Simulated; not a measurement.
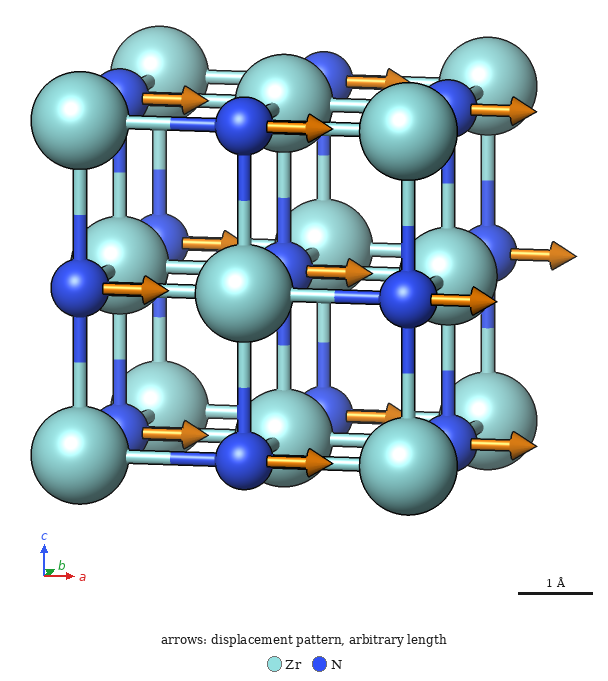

The lowest optical mode of crystalline ZrN relaxed at 1 GPa, space group Fm-3m (No. 225), at the zone centre. Displacements are drawn as orange arrows; their common scale and sign are arbitrary. The picture is a ball-and-stick view of the conventional cell (4 times the calculation's cell), seen slightly off an axis. Lengths and directions refer to the drawn axes.

These are results of DFT PBE, scalar-relativistic, plane waves, PAW, not measurements. (plane-wave cutoff 420 eV; k-point mesh 16 × 16 × 16; occupations fermi dirac; smearing width 0.15 eV; target pressure 1 GPa; no spin polarisation)

The frequencies depend somewhat on the k-mesh and the smearing.

Question: Is the structure stable against all modes at this point?

Answer: Yes: this softest mode has a real frequency, and so have all others here. That speaks for this wave vector alone: the rest of the zone isn't judged here. This is the T₁u mode (triply degenerate; one member of the set is drawn) at 478 cm⁻¹, the only optical level, infrared-active by symmetry. The N sublattice moves against the Zr sublattice, along a; it stretches short N–Zr bonds (2.29 Å); the kinetic energy is shared as N 87 %, Zr 13 %. In this calculation the crystal has no gap, so free carriers would screen its infrared response.

Timing: the PBE phonon run behind this needed 60 s of wall time on one thread of AMD EPYC 7R43 (Zen 3), with a peak memory of 0.71 GiB. Launch command: `dft run input.yaml --threads 1 --pin off --max-ram 3072MiB --backend cpu --events-out ev --progress --plain --runs-dir out`. The host was shared with other jobs. The program was a development build.
